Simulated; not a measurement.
**Mending a geometry relaxation on SnS**

System: SnS (Fm-3m, 2 atoms in the cell).
Method of run A: DFT, PBEsol, plane waves, PAW, no spin polarisation.

The structure derives from an entry of the Crystallography Open Database. Some settings of this run were made unusual or wrong on purpose. Text and figures count atoms from 1; the logs count them from 0 in places.

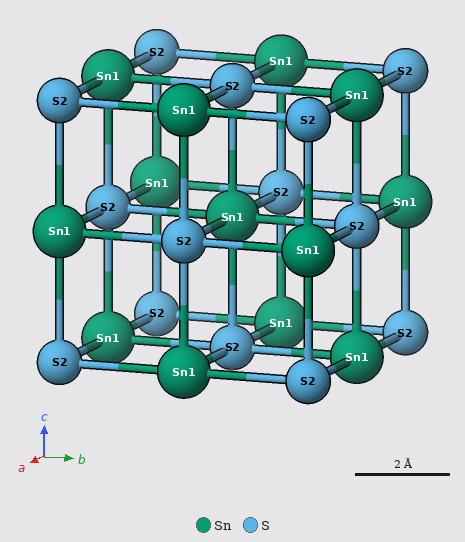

The starting structure (ball-and-stick view of the cell 4 times as large as that of the calculation, set on its symmetry axes, seen slightly off an axis; atoms are numbered from 1 in the order of the input). Near neighbours in the crystal (not all of them lie inside the picture): Sn has 6 S at 2.87 Å; S has 6 Sn at 2.87 Å.

**The input, run A**
```yaml
crystal:
  lattice:
    - [0.0, 2.8697034061, 2.8697034061]
    - [2.8697034061, 0.0, 2.8697034061]
    - [2.8697034061, 2.8697034061, 0.0]
  atoms:
    - { symbol: Sn, position: [0.5, 0.5, 0.5] }
    - { symbol: S, position: [0.0, 0.0, 0.0] }
basis:
  ecutwfc: 420
kpoints:
  mp_grid: { grid: [8, 8, 8] }
hamiltonian:
  xc: pbesol
scf:
  occupations: { method: fermi_dirac, width: 1.0 }
  max_iter: 75
output:
  forces: true
  eigenvalues: true
  stress: true
relax:
  adjacent_minimum: "off"
  f_tol: 0.001
  max_steps: 60
  cell: { stress_tol: 0.02, p_target: 1.0 }
```

Command:
```bash
dft run input.yaml --threads 1 --pin off --max-ram 3072MiB --backend cpu --events-out ev --progress --plain --runs-dir out
```

Hardware: 1 thread of Intel Xeon @ 2.50GHz (Skylake/Cascade Lake), 189 GiB of memory available, shared host.

**Output, shortened to warnings, some set-up lines, iterations and results (run A)**
```
Basis set: ecut = 420 eV, 941 PW (Γ), exchange–correlation on 60×60×60 points (8 copies of the dense FFT grid, shifted against one another)
Symmetry: 48 space group operations
k-points: 29 of 512
Initial density: superposition of atomic densities (neutral atoms: chi_scale 0, normalization atom), corrected by the library's trained network
[...]
SCF iter   1: F=—  HF=-6836.745203 eV  |F-HF|=—  |Δ(HF+E_count)|=         —  Δρ=1.27e-2  dr2=1.51e-1  ethr=1.77e-3  ⟨swp⟩=6.2  Hψ=2863  notcnv=0
SCF iter   2: F=—  HF=-6836.710300 eV  |F-HF|=—  |Δ(HF+E_count)|=   3.49e-2  Δρ=5.70e-3  dr2=2.94e-2  ethr=7.54e-4  ⟨swp⟩=1.0  Hψ=812  notcnv=0
SCF iter   3: F=—  HF=-6836.702986 eV  |F-HF|=—  |Δ(HF+E_count)|=   7.31e-3  Δρ=1.47e-3  dr2=1.02e-3  ethr=1.47e-4  ⟨swp⟩=1.7  Hψ=646  notcnv=0
SCF iter   4: F=—  HF=-6836.703122 eV  |F-HF|=—  |Δ(HF+E_count)|=   1.36e-4  Δρ=3.73e-4  dr2=7.03e-5  ethr=5.12e-6  ⟨swp⟩=2.6  Hψ=944  notcnv=0
SCF iter   5: F=—  HF=-6836.703129 eV  |F-HF|=—  |Δ(HF+E_count)|=   6.32e-6  Δρ=1.41e-4  dr2=1.27e-5  ethr=3.51e-7  ⟨swp⟩=2.1  Hψ=768  notcnv=0
[... 18 lines ...]
SCF iter   4: F=—  HF=-6836.710003 eV  |F-HF|=—  |Δ(HF+E_count)|=   1.59e-9  Δρ=8.31e-7  dr2=2.06e-10  ethr=3.18e-11  ⟨swp⟩=2.5  Hψ=810  notcnv=0
SCF iter   5: F=—  HF=-6836.710003 eV  |F-HF|=—  |Δ(HF+E_count)|=  1.12e-10  Δρ=1.01e-7  dr2=5.45e-12  ethr=1.03e-12  ⟨swp⟩=2.4  Hψ=902  notcnv=0
SCF iter   6: F=-6836.710003 eV  HF=-6836.710003 eV  |F-HF|=2.73e-12  |Δ(HF+E_count)|=  2.73e-12  Δρ=2.30e-8  dr2=1.97e-13  ethr=1.00e-12  ⟨swp⟩=5.7  Hψ=2143  notcnv=0
SCF 4 converged in 6 iterations: F = -6836.710003 eV  dr2 = 1.97e-13
relax step   4: F+E_penalty+E_count = -6836.71000273 eV  Δ(F+E_penalty+E_count) = -1.395e-4 eV  max|allowed force component| = 2.969e-29 eV/Å  Δτ_max = 0.0000 Å  P = +0.992 …
basis re-selected at this cell: Δ(F+E_penalty+E_count) = -1.395e-4 eV, ΔP = -0.000 GPa vs the last step (what re-selecting the basis moved, of the pressure what is left beyond the Pulay correction that the steps carried, after the strain that the cell walked since its last selection, with what the …
SCF converged after 6 iterations
Free energy (F): -6836.710003 eV
Harris-Foulkes:  -6836.710003 eV  (|F-HF|=2.73e-12)
Internal energy: -6833.803574 eV  (E = F + TS)
E sigma→0 (E₀):  -6835.256788 eV
Entropy (-TS):   -2.906429 eV (-1453.214 meV/atom)
Fermi energy:    8.767208 eV
--- Per-component energies (eV) ---
  E_band       = -97.726603
  E_kinetic    = 292.086681
  E_local      = -1045.620931  (includes V_loc(G=0)·N_el)
  E_nonlocal   = -1.793187
  E_hartree    = 598.596883
  E_xc         = -475.068679
  E_vxc        = -183.628522  (∫ρ·V_xc dr)
  E_paw        = -4646.961001  (= ΣΔE_a)
  E_vpaw       = -355.964425  (= ΣTr[D̂ρ^β])
  E_aug_tail   = 0.000001  (compensation charges beyond the density's cutoff)
  E_ewald      = -1555.390130
  E_core_change = 0.346789  (= ΣΔE_core)
  E_smearing   = -2.906429  (= −TS)
  E_closure    = 0.000000  (closes the sum)
  Σ components = -6836.710003   (vs F -6836.710003, Δ=0.00e0)
--- Forces (eV/Å), atoms counted from 1 ---
  atom   1  Sn     0.00000000    -0.00000000     0.00000000
  atom   2  S     -0.00000000     0.00000000     0.00000000
  max |Σ_I F_I| component: 5.84e-29 eV/Å
--- Stress (GPa, compression-positive) ---
        0.992199      -0.000000      -0.000000
       -0.000000       0.992199      -0.000000
       -0.000000      -0.000000       0.992199
  P = ⅓ Tr σ = 0.9922 GPa (9.922 kbar)
--- Relaxed structure (3 steps of the walk, 3 accepted, 1 SCFs on fresh bases) ---
  F+E_penalty+E_count = -6836.71000273 eV   max|allowed force component| = 2.969e-29 eV/Å   (the final SCF, on the basis selected at the relaxed cell)
  cell:  # Å, volume = 48.0551 Å³
    - [1.0190744065791168e-34, 2.885601924931854, 2.885601924931854]
    - [2.885601924931854, 4.07629762631647e-34, 2.885601924931854]
    - [2.885601924931854, 2.885601924931854, -1.070028126908074e-33]
  atoms:
    - { symbol: Sn, position: [0.5, 0.5, 0.5] }
    - { symbol: S, position: [2.2720380506336974e-36, -2.4468102083737732e-36, -2.446810208394119e-36] }
```

> Diagnose this run and give a change of the input that cures it.

A setting was made wrong on purpose: a smearing of electronvolts (`scf.occupations`). So wide a smearing fills empty bands and washes out gaps and moments. The program still converged; that alone doesn't make its numbers results for the intended system.

A run of the same system that converges differs from this input as follows (lines with − go, lines with + come):
```diff
-  occupations: { method: fermi_dirac, width: 1.0 }
-  max_iter: 75
+  occupations: { method: fixed }
```

**Output, shortened to warnings, some set-up lines, iterations and results (run B)**
```
Basis set: ecut = 420 eV, 941 PW (Γ), exchange–correlation on 60×60×60 points (8 copies of the dense FFT grid, shifted against one another)
Symmetry: 48 space group operations
k-points: 29 of 512
Initial density: superposition of atomic densities (neutral atoms: chi_scale 0, normalization atom), corrected by the library's trained network
[...]
SCF iter   1: F=—  HF=-6835.574844 eV  |F-HF|=—  |Δ(HF+E_count)|=         —  Δρ=5.02e-3  dr2=2.08e-2  ethr=1.77e-3  ⟨swp⟩=4.8  Hψ=2012  notcnv=0  defer=42
SCF iter   2: F=—  HF=-6835.567870 eV  |F-HF|=—  |Δ(HF+E_count)|=   6.97e-3  Δρ=1.87e-3  dr2=2.73e-3  ethr=1.04e-4  ⟨swp⟩=2.1  Hψ=829  notcnv=0  defer=49
SCF iter   3: F=—  HF=-6835.566952 eV  |F-HF|=—  |Δ(HF+E_count)|=   9.18e-4  Δρ=4.38e-4  dr2=7.56e-5  ethr=1.36e-5  ⟨swp⟩=2.2  Hψ=619  notcnv=0  defer=50
SCF iter   4: F=—  HF=-6835.566958 eV  |F-HF|=—  |Δ(HF+E_count)|=   5.69e-6  Δρ=1.46e-4  dr2=4.68e-6  ethr=3.78e-7  ⟨swp⟩=2.8  Hψ=655  notcnv=0  defer=40
SCF iter   5: F=—  HF=-6835.566960 eV  |F-HF|=—  |Δ(HF+E_count)|=   2.75e-6  Δρ=5.52e-5  dr2=1.52e-6  ethr=2.34e-8  ⟨swp⟩=2.0  Hψ=696  notcnv=0  defer=40
[... 19 lines ...]
SCF iter   4: F=—  HF=-6835.564749 eV  |F-HF|=—  |Δ(HF+E_count)|=  3.16e-10  Δρ=4.85e-7  dr2=4.26e-11  ethr=5.72e-12  ⟨swp⟩=2.0  Hψ=504  notcnv=0  defer=40
SCF iter   5: F=—  HF=-6835.564749 eV  |F-HF|=—  |Δ(HF+E_count)|=  9.09e-13  Δρ=2.37e-7  dr2=1.50e-11  ethr=1.00e-12  ⟨swp⟩=2.0  Hψ=554  notcnv=0  defer=40
SCF iter   6: F=-6835.564749 eV  HF=-6835.564749 eV  |F-HF|=9.09e-13  |Δ(HF+E_count)|=  8.19e-12  Δρ=3.18e-8  dr2=3.29e-13  ethr=1.00e-12  ⟨swp⟩=6.6  Hψ=2402  notcnv=0
SCF 4 converged in 6 iterations: F = -6835.564749 eV  dr2 = 3.29e-13
relax step   4: F+E_penalty+E_count = -6835.56474890 eV  Δ(F+E_penalty+E_count) = +1.296e-4 eV  max|allowed force component| = 7.264e-30 eV/Å  Δτ_max = 0.0000 Å  P = +0.984 …
basis re-selected at this cell: Δ(F+E_penalty+E_count) = +1.296e-4 eV, ΔP = +0.001 GPa vs the last step (what re-selecting the basis moved, of the pressure what is left beyond the Pulay correction that the steps carried, after the strain that the cell walked since its last selection, with what the …
SCF converged after 6 iterations
Free energy (F): -6835.564749 eV
Harris-Foulkes:  -6835.564749 eV  (|F-HF|=9.09e-13)
Internal energy: -6835.564749 eV  (E = F + TS)
E sigma→0 (E₀):  -6835.564749 eV
Fermi energy:    9.093660 eV
--- Per-component energies (eV) ---
  E_band       = -90.735030
  E_kinetic    = 292.212683
  E_local      = -1021.654423  (includes V_loc(G=0)·N_el)
  E_nonlocal   = -2.222929
  E_hartree    = 589.814315
  E_xc         = -476.575434
  E_vxc        = -185.427359  (∫ρ·V_xc dr)
  E_paw        = -4645.344968  (= ΣΔE_a)
  E_vpaw       = -353.271616  (= ΣTr[D̂ρ^β])
  E_aug_tail   = 0.000001  (compensation charges beyond the density's cutoff)
  E_ewald      = -1572.140784
  E_core_change = 0.346789  (= ΣΔE_core)
  E_smearing   = -0.000000  (= −TS)
  E_closure    = 0.000000  (closes the sum)
  Σ components = -6835.564749   (vs F -6835.564749, Δ=0.00e0)
--- Forces (eV/Å), atoms counted from 1 ---
  atom   1  Sn     0.00000000     0.00000000    -0.00000000
  atom   2  S     -0.00000000     0.00000000    -0.00000000
  max |Σ_I F_I| component: 1.49e-29 eV/Å
--- Stress (GPa, compression-positive) ---
        0.983535      -0.000000      -0.000000
       -0.000000       0.983535      -0.000000
       -0.000000      -0.000000       0.983535
  P = ⅓ Tr σ = 0.9835 GPa (9.835 kbar)
--- Relaxed structure (3 steps of the walk, 3 accepted, 1 SCFs on fresh bases) ---
  F+E_penalty+E_count = -6835.56474890 eV   max|allowed force component| = 7.264e-30 eV/Å   (the final SCF, on the basis selected at the relaxed cell)
  cell:  # Å, volume = 46.5353 Å³
    - [-1.4649194594574825e-34, 2.8548567637722284, 2.8548567637722284]
    - [2.8548567637722284, 2.6113781668589887e-34, 2.8548567637722284]
    - [2.8548567637722284, 2.8548567637722284, -3.057223219737354e-34]
  atoms:
[...]
```

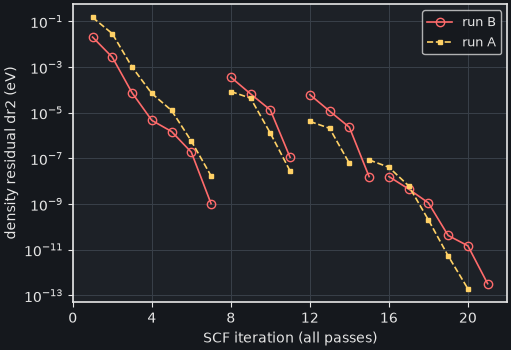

Convergence of the two runs: density residual dr2 against the SCF iteration. A break in a curve parts two SCF passes. Run B takes 21 iterations in all, and run A takes 20.

**The two runs side by side**

```tsv
quantity	run A	run B
outcome	converged	converged
free energy per atom (eV)	−3418.3550	−3417.7824
energy per atom, smearing taken to zero (eV)	−3417.6284	−3417.7824
pressure (GPa)	0.99	0.98
volume per atom (Å³)	24.03	23.27
largest force (eV/Å)	0.000	0.000
SCF iterations	20	21
irreducible k-points	29	29
wall time (shared host)	13 s	11 s
```

The energy of run B (smearing taken to zero) is 154.0 meV per atom lower, which comes mainly from the change of smearing; a solver setting shouldn't move a converged energy. The volume per atom goes from 24.03 to 23.27 Å³. The SCF takes 21 iterations over all geometry steps against 20.
